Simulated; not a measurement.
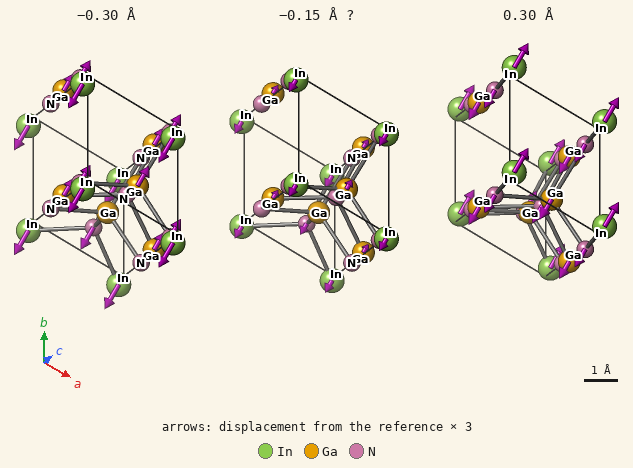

A crystal of InGa₃N₄ (P3m1): a normal mode at the zone centre (one arbitrary combination within a set of 2 degenerate modes) is frozen in with the cell fixed, the amplitude being the largest displacement of an atom. Style: ball-and-stick. Shown: the cell of the calculation, repeated 1 × 1 × 1 with one cell outlined, along the c axis, with a slight tilt. Purple arrows: displacements from the reference.

The calculation used DFT PBEsol, scalar-relativistic, plane waves, PAW. (plane-wave cutoff 420 eV; k-point mesh 12 × 12 × 4; occupations gaussian; smearing width 0.05 eV; no spin polarisation). Energies (free energies at the smearing named) are counted from the relaxed crystal.

```csv
largest displacement (Å),ΔE (meV/cell)
−0.3000,226.0
−0.2250,124.9
−0.1500,?
−0.0750,13.5
0.0000,0.0
0.0750,13.3
0.1500,53.4
0.2250,121.0
0.2625,165.4
0.3000,217.0
```

> One row is withheld. What is its energy?

A straight line between the two neighbours gives 69.2 meV/cell. A cubic through the four nearest rows (−0.3000, −0.2250, −0.0750, 0.0000) gives, with Lagrange weights, (−0.1667)(226.0) + (0.6667)(124.9) + (0.6667)(13.5) + (−0.1667)(0.0) = 54.6 meV/cell. The calculation gives 54.6 meV/cell, so the cubic is right to the digits shown and the straight line 14.6 meV/cell too high, as the curve bends upwards here.

The whole profile:

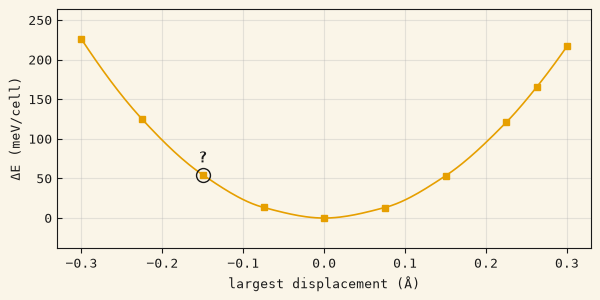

Wall time of the runs, where recorded: PBEsol single point (10 runs, 8 atoms), 21 to 87 s each; PBEsol phonon run, 9.6 min. They ran on 2 threads of Arm Neoverse V1 or Arm Neoverse V2. Launch command: `dft run input.yaml --threads 2 --pin off --max-ram 5120MiB --backend cpu --events-out ev --progress --plain --runs-dir out`. The times give a sense of scale, and aren't a controlled comparison. The hosts were shared, so the times are rough. The program was a development build.
